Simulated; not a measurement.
**Geometry relaxation, with input and output: CrN (part 1 of 2)**

System: CrN (Fm-3m, 8 atoms in the cell).
Method: DFT PBE, scalar-relativistic, plane waves, PAW, spin-polarised.

The structure derives from a Materials Project entry. It belongs to a series of runs on one base structure; here: 0 of 4 Cr sites taken by W, cell and atoms relaxed. Figures and captions count atoms from 1; the log counts them from 0 in places.

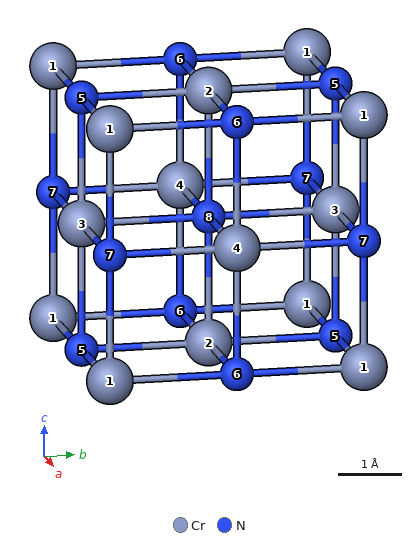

Figure 1. The structure as given in the input (ball-and-stick view of the cell of the calculation, seen slightly off an axis; atoms are numbered from 1 in the order of the input).

Input:
```yaml
crystal:
  lattice:
    - [4.1462938314, 0.0, 0.0]
    - [0.0, -4.1462938314, 0.0]
    - [0.0, 0.0, -4.1462938314]
  atoms:
    - { symbol: Cr, position: [0.0, 1.0, 1.0], spin: 2.34 }
    - { symbol: Cr, position: [0.5, 0.5, 1.0], spin: 2.34 }
    - { symbol: Cr, position: [0.5, 1.0, 0.5], spin: 2.34 }
    - { symbol: Cr, position: [0.0, 0.5, 0.5], spin: 2.34 }
    - { symbol: "N", position: [0.5, 0.0, 0.0] }
    - { symbol: "N", position: [0.0, 0.5, 0.0] }
    - { symbol: "N", position: [0.0, 0.0, 0.5] }
    - { symbol: "N", position: [0.5, 0.5, 0.5] }
basis:
  ecutwfc: 420
kpoints:
  mp_grid: { grid: [8, 8, 8] }
hamiltonian:
  xc: pbe
scf:
  occupations: { method: gaussian, width: 0.1 }
output:
  forces: true
  stress: true
  eigenvalues: true
  populations: true
magnetization:
  spin_polarized: true
relax:
  adjacent_minimum: "off"
  f_tol: 0.015
  max_steps: 60
  cell: { stress_tol: 0.15 }
```

Launch command:
```bash
dft run input.yaml --threads 1 --pin off --max-ram 2560MiB --backend cpu --events-out ev --progress --plain --runs-dir out
```

What the program printed:
```
Engine: dft, x86_64-unknown-linux-gnu
Pseudopotentials: kind: paw
Pseudopotential: Cr, paw, valence charge 14, recommended cutoff 420 eV (normal), Cr.paw
Pseudopotential: N, paw, valence charge 5, recommended cutoff 420 eV (normal), N.paw
Functional definition: PBE
  parameter kappa = 0.804
  parameter beta = 0.06672455060314922
  exchange = pbe_x(kappa = kappa, mu = beta*pi^2/3)
  correlation = pbe_c(beta = beta)
Crystal: 8 atoms, lattice volume = 71.282 Å³
Basis set: ecut = 420 eV, 1365 PW (Γ), exchange–correlation on 60×60×60 points (8 copies of the dense FFT grid, shifted against one another)
Bands: 52, of which v1, the nominal top of the filled ones, is band 38 counted from 1 (37 counted from 0)
Symmetry: 192 space group operations
Space group: Fm-3m (ITA 225), of the structure as read, at distance tolerance 4.1e-5 Å
Magnetic group: BNS 225.116 (UNI 1618), of the structure as read, at distance tolerance 4.1e-5 Å
k-points: 35 of 512
Non-local potential: Cr, projectors of the file, l = 0: 3, l = 1: 2, l = 2: 3, l = 3: 1
Non-local potential: N, projectors of the file, l = 0: 2, l = 1: 2, l = 2: 1
PAW form: soft (Blöchl's): semilocal exchange-correlation on the pseudo side does not see the compensation charge
PAW one-centre angular grid: Cr, 590 points (default); XC on 64 Gauss nodes
PAW one-centre angular grid: N, 110 points (default); XC on 64 Gauss nodes
Initial density: superposition of atomic densities (chi_scale 0.1, normalization cell, long waves kept (reshape's long-wave potential 0.00 eV rms))
Starting moments: Σ|m| = 9.36 μB on 4 of 8 sites
Initial wavefunctions: pseudopotential atomic-orbital guess
Functional: x = pbe(κ = 0.804, μ = 0.2195149727645171), c = pbe(β = 0.06672455060314922)
SCF iter   1: F=—  HF=-15054.047309 eV  |F-HF|=—  |Δ(HF+E_count)|=         —  Δρ=7.85e-2 (↑7.85e-2 ↓7.69e-2)  dr2=1.77e1  dr2_m=2.18e-1  M=7.990 μB ∫|m|=8.115 μB  β_m=0.30  ethr=3.10e-3  ⟨swp⟩=5.9  Hψ=11027  notcnv=0
Mixer restart at iter 1: flushing history
preconditioner: auto → Kerker (q_TF=auto, 2.758 Å⁻¹)  [metal: Δε(μ)=0.019 eV  Ē_g=8.970 eV  σ=0.100 eV  W_gap=0.11  n_scr=26 (ndim 8)  ℏωp=29.2 eV  f_vac=0.000  D(μ)=12.50/eV (n_scr^D=202)]
spin=Collinear: Kerker preconditioning applied to the charge; magnetization (m = ρ↑ − ρ↓) channel mixes plain (no charge-response kernel on spin).
SCF iter   2: F=—  HF=-15050.790617 eV  |F-HF|=—  |Δ(HF+E_count)|=    3.26e0  Δρ=4.50e-2 (↑3.47e-2 ↓4.50e-2)  dr2=3.88e0  dr2_m=2.32e-1  M=8.313 μB ∫|m|=8.473 μB  β_m=0.42  ethr=3.10e-3  ⟨swp⟩=3.0  Hψ=7216  notcnv=0  defer=297
SCF iter   3: F=—  HF=-15049.562366 eV  |F-HF|=—  |Δ(HF+E_count)|=    1.23e0  Δρ=2.33e-2 (↑2.33e-2 ↓1.92e-2)  dr2=2.14e-1  dr2_m=1.66e-1  M=8.602 μB ∫|m|=8.799 μB  β_m=0.71  ethr=3.10e-3  ⟨swp⟩=2.1  Hψ=5652  notcnv=0  defer=296
SCF iter   4: F=—  HF=-15049.745262 eV  |F-HF|=—  |Δ(HF+E_count)|=         —  Δρ=2.37e-2 (↑2.37e-2 ↓1.64e-2)  dr2=3.55e-2  dr2_m=2.59e-1  M=9.608 μB ∫|m|=9.855 μB  β_m=0.71  ethr=2.81e-4  ⟨swp⟩=2.5  Hψ=6926  notcnv=0  defer=300
Mixer restart at iter 4: flushing history
SCF iter   5: F=—  HF=-15049.715855 eV  |F-HF|=—  |Δ(HF+E_count)|=   2.94e-2  Δρ=6.98e-3 (↑6.49e-3 ↓6.98e-3)  dr2=3.43e-3  dr2_m=2.88e-2  M=9.669 μB ∫|m|=9.912 μB  β_m=0.85  ethr=4.67e-5  ⟨swp⟩=2.1  Hψ=6731  notcnv=0  defer=299
SCF iter   6: F=—  HF=-15049.717400 eV  |F-HF|=—  |Δ(HF+E_count)|=   1.54e-3  Δρ=4.93e-3 (↑4.93e-3 ↓1.25e-3)  dr2=1.31e-2  dr2_m=4.55e-3  M=9.772 μB ∫|m|=10.037 μB  β_m=0.72  ethr=4.51e-6  ⟨swp⟩=2.1  Hψ=7042  notcnv=0  defer=297
SCF iter   7: F=—  HF=-15049.713247 eV  |F-HF|=—  |Δ(HF+E_count)|=   4.15e-3  Δρ=3.23e-4 (↑3.23e-4 ↓2.57e-4)  dr2=1.53e-4  dr2_m=1.15e-5  M=9.756 μB ∫|m|=10.013 μB  β_m=0.86  ethr=4.51e-6  ⟨swp⟩=2.0  Hψ=7112  notcnv=0  defer=299
SCF iter   8: F=—  HF=-15049.713309 eV  |F-HF|=—  |Δ(HF+E_count)|=   6.20e-5  Δρ=5.06e-5 (↑5.06e-5 ↓5.01e-5)  dr2=4.56e-6  dr2_m=1.21e-8  M=9.760 μB ∫|m|=10.018 μB  β_m=0.93  ethr=2.01e-7  ⟨swp⟩=2.0  Hψ=5246  notcnv=0  defer=299
SCF iter   9: F=—  HF=-15049.711121 eV  |F-HF|=—  |Δ(HF+E_count)|=   2.19e-3  Δρ=3.79e-5 (↑3.47e-5 ↓3.79e-5)  dr2=2.90e-6  dr2_m=1.17e-8  M=9.761 μB ∫|m|=10.018 μB  β_m=0.96  ethr=6.00e-9  ⟨swp⟩=2.0  Hψ=6380  notcnv=0  defer=299
SCF iter  10: F=—  HF=-15049.711122 eV  |F-HF|=—  |Δ(HF+E_count)|=   1.59e-6  Δρ=2.99e-5 (↑2.99e-5 ↓1.50e-5)  dr2=1.26e-6  dr2_m=4.79e-8  M=9.761 μB ∫|m|=10.018 μB  β_m=0.98  ethr=3.81e-9  ⟨swp⟩=2.2  Hψ=4663  notcnv=0  defer=299
SCF iter  11: F=—  HF=-15049.711122 eV  |F-HF|=—  |Δ(HF+E_count)|=   1.92e-7  Δρ=7.82e-6 (↑5.78e-6 ↓7.82e-6)  dr2=1.21e-7  dr2_m=1.58e-9  M=9.761 μB ∫|m|=10.018 μB  β_m=0.97  ethr=1.65e-9  ⟨swp⟩=2.3  Hψ=5245  notcnv=0  defer=299
SCF iter  12: F=—  HF=-15049.711122 eV  |F-HF|=—  |Δ(HF+E_count)|=   3.22e-9  Δρ=9.89e-7 (↑8.56e-7 ↓9.89e-7)  dr2=3.51e-10  dr2_m=3.41e-10  M=9.761 μB ∫|m|=10.018 μB  β_m=0.94  ethr=1.59e-10  ⟨swp⟩=2.2  Hψ=5159  notcnv=0  defer=299
SCF iter  13: F=-15049.711122 eV  HF=-15049.711122 eV  |F-HF|=3.64e-12  |Δ(HF+E_count)|=  4.18e-10  Δρ=2.13e-7 (↑1.28e-7 ↓2.13e-7)  dr2=4.06e-11  dr2_m=6.40e-12  M=9.761 μB ∫|m|=10.018 μB  ethr=1.00e-12  ⟨swp⟩=6.1  Hψ=12085  notcnv=0
SCF 1 converged in 13 iterations: F = -15049.711122 eV  dr2 = 4.06e-11
  greatest PAW one-centre occupation: 1.000 electrons in one spin orbital (limit 2), on the Cr atom at site 3 (counted from 0), in its partial waves of l = 0
relax step   1: F+E_penalty+E_count = -15049.71112228 eV  Δ(F+E_penalty+E_count) = +0.000e0 eV  max|allowed force component| = 1.328e-28 eV/Å  Δτ_max = 0.0000 Å  P = -0.535 GPa  Ω = 71.282 Å³  (13 SCF iters, dr2 threshold 1.00e-7 eV, accepted)
Crystal: 8 atoms, lattice volume = 71.195 Å³
Basis set: ecut = 420 eV, 1357 PW (Γ), exchange–correlation on 60×60×60 points (8 copies of the dense FFT grid, shifted against one another)
Initial density: handed on by an earlier stage of this run
Starting moments: Σ|m| = 9.36 μB on 4 of 8 sites; this step starts from the density that it was given
Initial wavefunctions: those handed on with the density
iter 1 solved again at ethr=2.26e-7 eV; its pass at ethr=3.10e-3 eV (dr2=1.72e-4 eV) is discarded
SCF iter   1: F=—  HF=-15049.711715 eV  |F-HF|=—  |Δ(HF+E_count)|=         —  Δρ=5.07e-4 (↑5.07e-4 ↓2.08e-4)  dr2=1.74e-4  dr2_m=6.14e-5  M=9.746 μB ∫|m|=10.000 μB  β_m=0.65  ethr=2.26e-7  ⟨swp⟩=1.1  Hψ=10482  notcnv=0
preconditioner: auto → Kerker (q_TF=auto, 2.314 Å⁻¹)  [metal: Δε(μ)=0.012 eV  Ē_g=8.263 eV  σ=0.100 eV  W_gap=0.07  n_scr=18 (ndim 8)  ℏωp=29.2 eV  f_vac=0.000  D(μ)=12.35/eV (n_scr^D=202)]
spin=Collinear: Kerker preconditioning applied to the charge; magnetization (m = ρ↑ − ρ↓) channel mixes plain (no charge-response kernel on spin).
SCF iter   2: F=—  HF=-15049.711619 eV  |F-HF|=—  |Δ(HF+E_count)|=   9.57e-5  Δρ=1.13e-4 (↑9.00e-5 ↓1.13e-4)  dr2=1.35e-5  dr2_m=5.36e-7  M=9.748 μB ∫|m|=10.003 μB  β_m=0.44  ethr=2.26e-7  ⟨swp⟩=2.1  Hψ=5344  notcnv=0
SCF iter   3: F=—  HF=-15049.711641 eV  |F-HF|=—  |Δ(HF+E_count)|=   2.21e-5  Δρ=8.11e-5 (↑4.57e-5 ↓8.11e-5)  dr2=2.10e-6  dr2_m=1.83e-6  M=9.748 μB ∫|m|=10.002 μB  β_m=0.72  ethr=1.78e-8  ⟨swp⟩=2.3  Hψ=5944  notcnv=0
SCF iter   4: F=—  HF=-15049.711668 eV  |F-HF|=—  |Δ(HF+E_count)|=   2.72e-5  Δρ=3.43e-5 (↑2.82e-5 ↓3.43e-5)  dr2=3.04e-6  dr2_m=2.76e-8  M=9.747 μB ∫|m|=10.002 μB  β_m=0.86  ethr=2.77e-9  ⟨swp⟩=2.0  Hψ=6097  notcnv=0
SCF iter   5: F=—  HF=-15049.711673 eV  |F-HF|=—  |Δ(HF+E_count)|=   4.37e-6  Δρ=1.86e-5 (↑1.86e-5 ↓1.68e-5)  dr2=1.79e-7  dr2_m=1.53e-7  M=9.746 μB ∫|m|=10.001 μB  β_m=0.93  ethr=2.77e-9  ⟨swp⟩=2.0  Hψ=6069  notcnv=0
SCF iter   6: F=—  HF=-15049.711673 eV  |F-HF|=—  |Δ(HF+E_count)|=   1.27e-7  Δρ=1.42e-5 (↑1.42e-5 ↓6.82e-6)  dr2=2.71e-7  dr2_m=1.27e-8  M=9.746 μB ∫|m|=10.000 μB  β_m=0.96  ethr=2.35e-10  ⟨swp⟩=2.4  Hψ=6576  notcnv=0
SCF iter   7: F=-15049.711673 eV  HF=-15049.711673 eV  |F-HF|=6.33e-9  |Δ(HF+E_count)|=   2.16e-7  Δρ=1.98e-6 (↑1.98e-6 ↓1.15e-6)  dr2=6.86e-9  dr2_m=1.47e-10  M=9.746 μB ∫|m|=10.001 μB  ethr=2.35e-10  ⟨swp⟩=1.4  Hψ=10094  notcnv=0
SCF 2 converged in 7 iterations: F = -15049.711673 eV  dr2 = 6.86e-9
relax step   2: F+E_penalty+E_count = -15049.71167279 eV  Δ(F+E_penalty+E_count) = -5.505e-4 eV  max|allowed force component| = 2.116e-28 eV/Å  Δτ_max = 0.0000 Å  P = -0.254 GPa  Ω = 71.195 Å³  energy of the carried Pulay correction = +3.356e-4 eV  (7 SCF iters, dr2 threshold 7.15e-7 eV, accepted)
Crystal: 8 atoms, lattice volume = 71.116 Å³
iter 1 solved again at ethr=1.87e-7 eV; its pass at ethr=3.10e-3 eV (dr2=1.42e-4 eV) is discarded
SCF iter   1: F=—  HF=-15049.712073 eV  |F-HF|=—  |Δ(HF+E_count)|=         —  Δρ=4.56e-4 (↑4.56e-4 ↓1.87e-4)  dr2=1.44e-4  dr2_m=4.91e-5  M=9.733 μB ∫|m|=9.985 μB  β_m=0.65  ethr=1.87e-7  ⟨swp⟩=1.1  Hψ=10488  notcnv=0
preconditioner: auto → Kerker (q_TF=auto, 2.314 Å⁻¹)  [metal: Δε(μ)=0.012 eV  Ē_g=8.269 eV  σ=0.100 eV  W_gap=0.06  n_scr=18 (ndim 8)  ℏωp=29.2 eV  f_vac=0.000  D(μ)=12.35/eV (n_scr^D=202)]
spin=Collinear: Kerker preconditioning applied to the charge; magnetization (m = ρ↑ − ρ↓) channel mixes plain (no charge-response kernel on spin).
SCF iter   2: F=—  HF=-15049.711995 eV  |F-HF|=—  |Δ(HF+E_count)|=   7.85e-5  Δρ=1.02e-4 (↑8.18e-5 ↓1.02e-4)  dr2=1.11e-5  dr2_m=4.13e-7  M=9.735 μB ∫|m|=9.988 μB  β_m=0.44  ethr=1.87e-7  ⟨swp⟩=2.1  Hψ=5343  notcnv=0
SCF iter   3: F=—  HF=-15049.712013 eV  |F-HF|=—  |Δ(HF+E_count)|=   1.80e-5  Δρ=7.25e-5 (↑4.06e-5 ↓7.25e-5)  dr2=1.71e-6  dr2_m=1.43e-6  M=9.734 μB ∫|m|=9.987 μB  β_m=0.72  ethr=1.45e-8  ⟨swp⟩=2.2  Hψ=5937  notcnv=0
SCF iter   4: F=—  HF=-15049.712035 eV  |F-HF|=—  |Δ(HF+E_count)|=   2.22e-5  Δρ=3.16e-5 (↑2.51e-5 ↓3.16e-5)  dr2=2.49e-6  dr2_m=2.65e-8  M=9.734 μB ∫|m|=9.986 μB  β_m=0.86  ethr=2.24e-9  ⟨swp⟩=2.0  Hψ=6097  notcnv=0
SCF iter   5: F=—  HF=-15049.712039 eV  |F-HF|=—  |Δ(HF+E_count)|=   3.72e-6  Δρ=1.69e-5 (↑1.69e-5 ↓1.47e-5)  dr2=1.33e-7  dr2_m=1.23e-7  M=9.733 μB ∫|m|=9.986 μB  β_m=0.93  ethr=2.24e-9  ⟨swp⟩=2.1  Hψ=6093  notcnv=0
SCF iter   6: F=—  HF=-15049.712038 eV  |F-HF|=—  |Δ(HF+E_count)|=   1.26e-7  Δρ=1.26e-5 (↑1.26e-5 ↓6.34e-6)  dr2=2.21e-7  dr2_m=8.98e-9  M=9.733 μB ∫|m|=9.985 μB  β_m=0.96  ethr=1.76e-10  ⟨swp⟩=2.4  Hψ=6581  notcnv=0
SCF iter   7: F=—  HF=-15049.712039 eV  |F-HF|=—  |Δ(HF+E_count)|=   1.80e-7  Δρ=6.84e-7 (↑6.84e-7 ↓2.96e-7)  dr2=1.90e-10  dr2_m=1.19e-10  M=9.733 μB ∫|m|=9.986 μB  β_m=0.98  ethr=1.76e-10  ⟨swp⟩=2.0  Hψ=6084  notcnv=0
SCF iter   8: F=-15049.712039 eV  HF=-15049.712039 eV  |F-HF|=9.75e-10  |Δ(HF+E_count)|=  4.00e-10  Δρ=6.78e-7 (↑6.78e-7 ↓4.99e-7)  dr2=1.05e-9  dr2_m=6.20e-12  M=9.733 μB ∫|m|=9.986 μB  ethr=1.00e-12  ⟨swp⟩=1.0  Hψ=7894  notcnv=0
SCF 3 converged in 8 iterations: F = -15049.712039 eV  dr2 = 1.05e-9
relax step   3: F+E_penalty+E_count = -15049.71203857 eV  Δ(F+E_penalty+E_count) = -3.658e-4 eV  max|allowed force component| = 1.086e-28 eV/Å  Δτ_max = 0.0000 Å  P = +0.002 GPa  Ω = 71.116 Å³  energy of the carried Pulay correction = +6.393e-4 eV  (8 SCF iters, dr2 threshold 1.62e-7 eV, accepted)
Initial wavefunctions: pseudopotential atomic-orbital guess (no wavefunctions were taken with the density)
iter 1 solved again at ethr=2.89e-8 eV; its pass at ethr=3.10e-3 eV (dr2=2.19e-5 eV) is discarded
SCF iter   1: F=—  HF=-15049.711589 eV  |F-HF|=—  |Δ(HF+E_count)|=         —  Δρ=5.88e-6 (↑5.88e-6 ↓5.27e-6)  dr2=2.94e-8  dr2_m=1.00e-9  M=9.733 μB ∫|m|=9.985 μB  β_m=0.65  ethr=2.89e-8  ⟨swp⟩=3.1  Hψ=20729  notcnv=0
preconditioner: auto → Kerker (q_TF=auto, 2.314 Å⁻¹)  [metal: Δε(μ)=0.008 eV  Ē_g=8.269 eV  σ=0.100 eV  W_gap=0.05  n_scr=18 (ndim 8)  ℏωp=29.2 eV  f_vac=0.000  D(μ)=12.34/eV (n_scr^D=202)]
spin=Collinear: Kerker preconditioning applied to the charge; magnetization (m = ρ↑ − ρ↓) channel mixes plain (no charge-response kernel on spin).
SCF iter   2: F=—  HF=-15049.711591 eV  |F-HF|=—  |Δ(HF+E_count)|=   1.98e-6  Δρ=2.39e-6 (↑2.39e-6 ↓2.15e-6)  dr2=1.73e-9  dr2_m=5.86e-10  M=9.733 μB ∫|m|=9.986 μB  β_m=0.52  ethr=3.87e-11  ⟨swp⟩=2.5  Hψ=5787  notcnv=0
SCF iter   3: F=—  HF=-15049.711591 eV  |F-HF|=—  |Δ(HF+E_count)|=   9.16e-9  Δρ=1.19e-6 (↑1.19e-6 ↓1.06e-6)  dr2=7.06e-10  dr2_m=6.70e-11  M=9.733 μB ∫|m|=9.986 μB  β_m=0.71  ethr=2.27e-12  ⟨swp⟩=2.0  Hψ=6065  notcnv=0
SCF iter   4: F=—  HF=-15049.711591 eV  |F-HF|=—  |Δ(HF+E_count)|=   7.89e-9  Δρ=5.90e-7 (↑5.90e-7 ↓4.24e-7)  dr2=7.17e-10  dr2_m=9.58e-12  M=9.733 μB ∫|m|=9.986 μB  β_m=0.86  ethr=1.00e-12  ⟨swp⟩=2.1  Hψ=5985  notcnv=0
SCF iter   5: F=-15049.711591 eV  HF=-15049.711591 eV  |F-HF|=1.82e-11  |Δ(HF+E_count)|=   2.03e-9  Δρ=3.30e-7 (↑3.30e-7 ↓1.21e-7)  dr2=3.71e-11  dr2_m=1.92e-11  M=9.733 μB ∫|m|=9.986 μB  ethr=1.00e-12  ⟨swp⟩=2.0  Hψ=12523  notcnv=0
SCF 4 converged in 5 iterations: F = -15049.711591 eV  dr2 = 3.71e-11
relax step   4: F+E_penalty+E_count = -15049.71159121 eV  Δ(F+E_penalty+E_count) = +4.474e-4 eV  max|allowed force component| = 5.553e-29 eV/Å  Δτ_max = 0.0000 Å  P = -0.010 GPa  Ω = 71.116 Å³  stress off target by 1.01e-2 GPa  SCF on the basis re-selected at this cell (its energy is not comparable with the rows above)  (5 SCF iters)
```

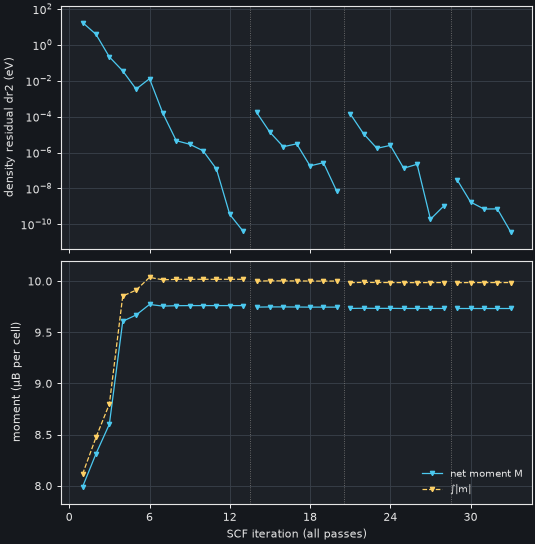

Figure 2. Convergence of the self-consistent field: density residual dr2 and magnetic moment against the SCF iteration. The dotted lines part the SCF passes of the relaxation: geometry steps, rejected trials and re-solves on a re-selected basis. The passes take 13, 7, 8 and 5 iterations. The net moment goes from 8.0 to 9.7 μB per cell.

Timing: the PBE cell relaxation behind this (8 atoms in its input) took 1.7 min of wall time on one thread of Intel Xeon Platinum 8259CL (Skylake/Cascade Lake), with a peak memory of 0.53 GiB. The host was shared with other jobs. The program was a development build.
